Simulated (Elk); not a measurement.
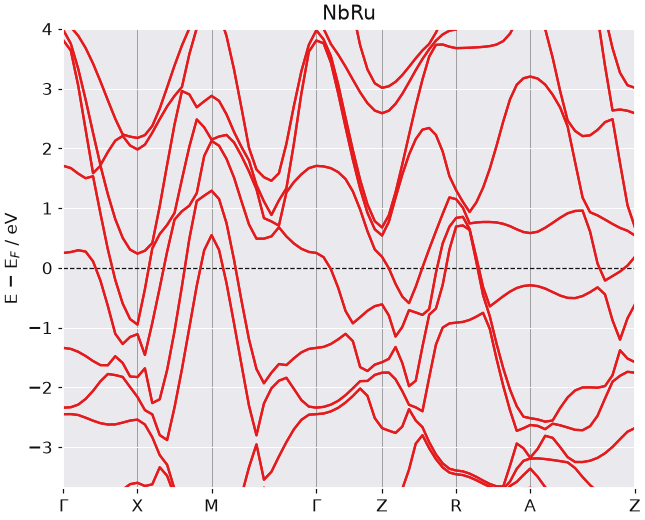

Write a caption that states what the plot shows.

Band structure of NbRu, space group P4/mmm (No. 123), 2 atoms in the cell (a = 3.000 Å, c = 3.380 Å (tetragonal axes)). Computed with Elk 11.2.3 (patched build): PBEsol, all-electron APW+lo, spin-orbit coupling, no magnetisation, 7×7×6 k mesh, Fermi-Dirac smearing of 0.05 eV. Energies are counted from the Fermi level. The path runs straight from each named point to the next.

A metal: 8 spinor bands cross the Fermi level along this path (the two partners of a degenerate pair count as two). Bands cross the Fermi level on every line of the path. At R the nearest levels lie 0.92 eV below and 0.69 eV above the Fermi level.

The k mesh is thin for a metal, so its Fermi level is uncertain. Bands are joined in order of energy, so crossings between the computed points show as kinks or gaps.

Time and hardware: the PBEsol band structure with spin-orbit coupling behind this (2 atoms in its input) took 5.1 min on 2 threads of Arm Neoverse V2. The command was `OMP_NUM_THREADS=2 elk`. The host was shared, so the time is rough.
